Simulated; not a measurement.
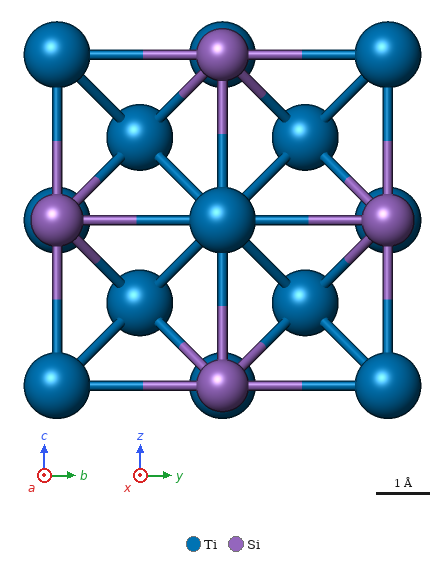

A scan of crystalline Ti3Si (Fm-3m): the cell is strained in shear in the yz plane, with the atoms kept at their fractional coordinates. x, y and z are the Cartesian axes of the input. The picture shows the reference cell. The picture is a ball-and-stick view of the conventional cell (4 times the calculation's cell), seen along the a axis. Lengths and directions refer to the drawn axes.

All numbers below come from DFT PBE, scalar-relativistic, plane waves, PAW. Set-up: plane-wave cutoff 420 eV; k-point mesh 14 × 14 × 14; occupations gaussian; smearing width 0.15 eV; collinear spin. Energies (free energies at the smearing named) are counted from the relaxed crystal.

The input:
```yaml
crystal:
  lattice:
    - [0.0, 3.1450138875, 3.1450138875]
    - [3.1450138875, 0.0, 3.1450138875]
    - [3.1450138875, 3.1450138875, 0.0]
  atoms:
    - { symbol: Ti, position: [0.75, 0.75, 0.75], spin: 0.2 }
    - { symbol: Ti, position: [0.25, 0.25, 0.25], spin: 0.2 }
    - { symbol: Ti, position: [0.0, 0.0, 0.0], spin: 0.92 }
    - { symbol: Si, position: [0.5, 0.5, 0.5] }
basis:
  ecutwfc: 420
kpoints:
  mp_grid: { grid: [14, 14, 14] }
hamiltonian:
  xc: pbe
scf:
  occupations: { method: gaussian, width: 0.15 }
output:
  forces: true
  stress: true
  eigenvalues: true
  populations: true
  write_density: true
  write_potential: true
  elf: true
  volumetric_format: npy
magnetization:
  spin_polarized: true
```

Command:
```bash
dft run input.yaml --threads 1 --pin off --max-ram 2560MiB --backend cpu --events-out ev --progress --plain --runs-dir out
```

Question: What energies does the calculation give (the strain: −0.040, −0.020, 0.000, 0.010, 0.030)?

Answer:
```csv
engineering shear strain,E − E(ref) (meV/atom)
−0.040,5.73
−0.020,1.43
0.000,0.00
0.010,0.36
0.030,3.22
```

Of the computed points the lowest is at the strain 0.00, 0.00 meV/atom. At the ends of the scan the energy is 5.73 meV/atom (−0.04) and 3.22 meV/atom (0.03). The curvature at zero strain, (1/V) d²E/dε², is about 74 GPa; it is C₄₄ with clamped ions. The distortion takes the space group from Fm-3m to Immm. At the strain −0.04 the cell of the drawing goes b 6.290 → 6.291 Å, c 6.290 → 6.291 Å, α 90.0° → 92.3°.

As a plot:

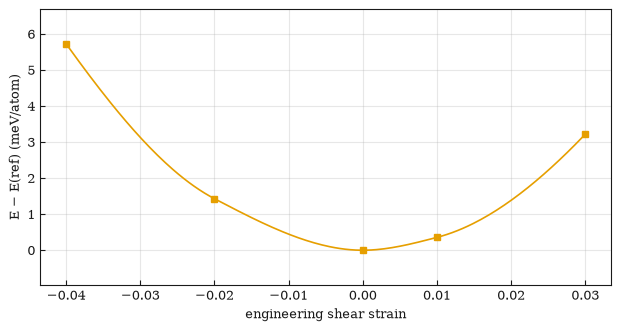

Cost: 5 of the runs behind this (PBE single point; inputs of 4 atoms) took 30 s to 2.1 min of wall time each (median 2 min), on one thread of Intel Xeon Platinum 8259CL (Skylake/Cascade Lake). The hosts were shared, and the program was a development build.
